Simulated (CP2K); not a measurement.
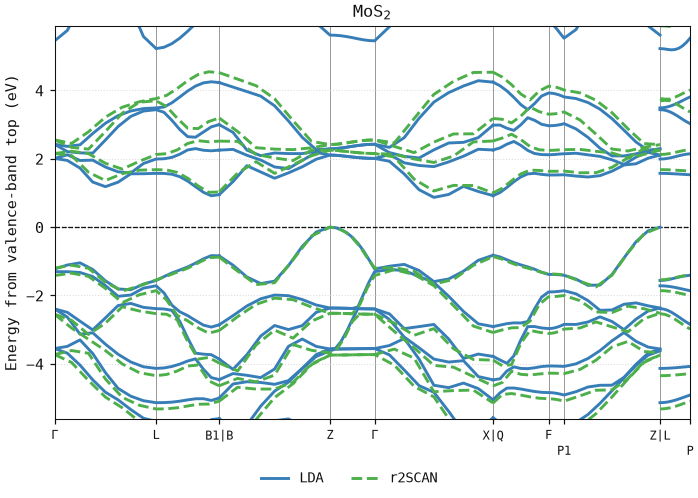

Band structures of MoS$_{2}$, space group R3m (No. 160), 3 atoms in the primitive cell (a = 3.160 Å, c = 18.450 Å (hexagonal axes)), by two methods on the same cell. Each is counted from its own valence-band top.

**What changes from one method to the other?**

LDA gives a gap of 0.87 eV along the path and r2SCAN gives a gap of 1.00 eV along the path.

Settings. LDA: GTH_POTENTIALS Mo GTH-PADE-q14, S GTH-PADE-q6; TZVP-MOLOPT-PBE-GTH basis, no spin polarisation, no spin-orbit coupling, 10×10×10 k mesh, Fermi-Dirac smearing of 0.05 eV (CP2K). r2SCAN: POTENTIAL_UZH Mo GTH-SCAN-q14, S GTH-SCAN-q6; TZVP-MOLOPT-SCAN-GTH basis, no spin polarisation, no spin-orbit coupling, 10×10×10 k mesh, Fermi-Dirac smearing of 0.026 eV (CP2K).

In reduced coordinates of the cell that was run, L is (0.5, 0, 0), B1 is (0.5, 0.181, −0.181), B is (0.819, 0.5, 0.181), Z is (0.5, 0.5, 0.5), X is (0.341, 0, −0.341), Q is (0.659, 0.341, 0), F is (0.5, 0.5, 0), P1 is (0.659, 0.659, 0.181) and P is (0.819, 0.341, 0.341). The cell is at −1 GPa in LDA and 6 GPa in r2SCAN. The basis of atomic orbitals isn't converged, which shifts gaps and empty levels. Spin-orbit coupling is left out, which matters for Mo. LDA, GGA and most meta-GGA functionals understate gaps.

Wall time of the runs with 3 atoms in the input: LDA band structure, 1.7 min; r2SCAN band structure, 4.1 min. They ran on one thread of AMD EPYC 7R13 (Zen 3). Launch command: `OMP_NUM_THREADS=1 cp2k.psmp -i mos2_bands.inp -o mos2_bands.out`. The times give a sense of scale, and aren't a controlled comparison. The hosts were shared with other jobs.
